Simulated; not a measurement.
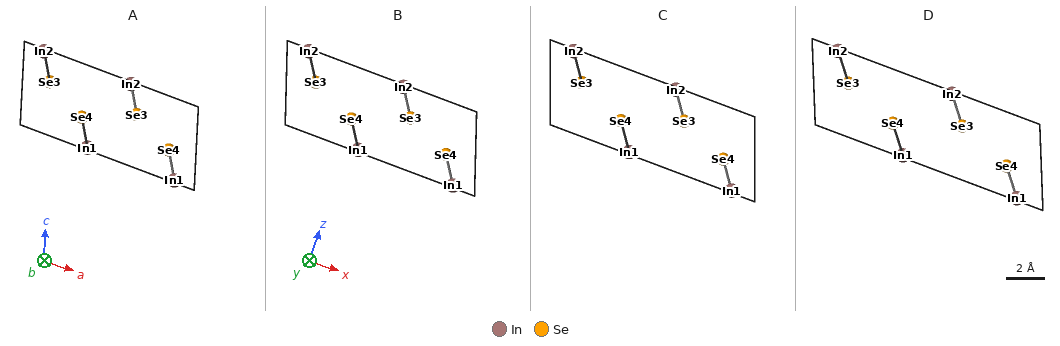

A scan of solid InSe (C2/m) along one coordinate. x, y and z are the Cartesian axes of the input. The picture is a ball-and-stick view of the conventional cell (2 times the calculation's cell), repeated 1 × 1 × 1 with one cell outlined, seen along the b axis. Lengths and directions refer to the drawn axes.

These are results of DFT PBEsol, scalar-relativistic, plane waves, PAW, not measurements. Settings: plane-wave cutoff 420 eV; k-point mesh 8 × 8 × 6; occupations gaussian; smearing width 0.05 eV; no spin polarisation. Energies (free energies at the smearing named) are counted from the relaxed crystal.

Q: What is being scanned?

A: The cell is strained along x alone, with the atoms kept at their fractional coordinates. In the frames the strain is −0.15 (A), −0.075 (B), 0.00 (C), 0.1125 (D). Their energies are 382 meV/atom, 76 meV/atom, 0 meV/atom, 101 meV/atom.

Time and hardware: 5 of the runs behind this (PBEsol single point; inputs of 4 atoms) took 23 to 40 s of wall time each (median 27 s), on one thread of Intel Xeon at 2.7 GHz. The hosts were shared with other jobs. The program was a development build.
